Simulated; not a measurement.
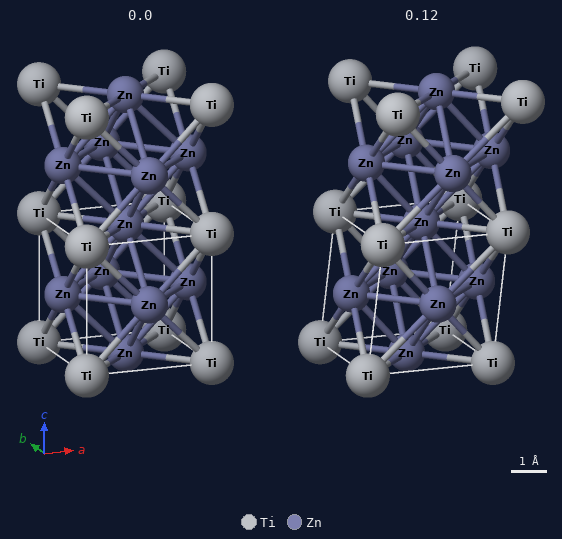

Solid TiZn3 (set up in Pm-3m), under shear of c along a (cell held, atoms fixed by symmetry), with energies (extrapolated to zero smearing) counted from the relaxed crystal, which is the row at zero. The picture shows the first and the last member. Style: ball-and-stick. Shown: the cell of the calculation, repeated 1 × 1 × 2 with one cell outlined, slightly off an axis.

Computed with an electronic-structure code: DFT PBEsol, scalar-relativistic, plane waves, PAW. Settings: plane-wave cutoff 420 eV; k-point mesh 14 × 14 × 14; occupations gaussian; smearing width 0.1 eV; no spin polarisation.

| strain | energy (meV/atom) | a (Å) | c (Å) |
| --- | --- | --- | --- |
| 0.0 | 0.00 | 3.855 | 3.855 |
| 0.02 | 1.57 | 3.855 | 3.856 |
| 0.04 | 6.24 | 3.855 | 3.858 |
| 0.06 | 13.95 | 3.855 | 3.862 |
| 0.08 | ? | ? | ? |
| 0.12 | 55.41 | 3.855 | 3.883 |

Question: Estimate the missing row from the others, and compare with the calculation.

Answer: A parabola through three neighbouring rows (0.04, 0.06, 0.12) gives, with Lagrange weights, (−0.5000)(6.24) + (1.3333)(13.95) + (0.1667)(55.41) = 24.72 meV/atom. The calculation gives 24.67 meV/atom (a = 3.855 Å, c = 3.867 Å). The estimate is 0.05 meV/atom too high. From the first member to the last: Zn–Zn 2.726 → 2.894 Å, Ti–Zn 2.726 → 2.894 Å, Zn–Zn 2.726 → 2.568 Å.

The whole series:

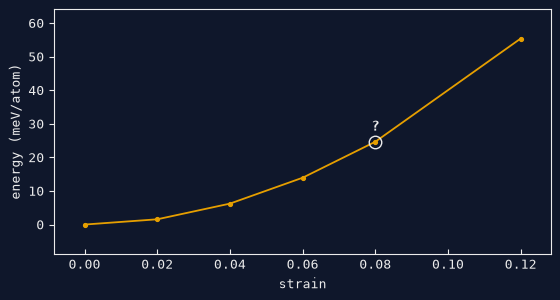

Whether another phase lies lower wasn't checked.

Run times: 6 of the runs behind this (PBEsol single point; inputs of 4 atoms) took 15 s to 1.7 min of wall time each (median 81 s), on one thread of Arm Neoverse V1. Launch command: `dft run input.yaml --threads 1 --pin off --max-ram 2560MiB --backend cpu --events-out ev --progress --plain --runs-dir out`. The hosts were shared, and the program was a development build.
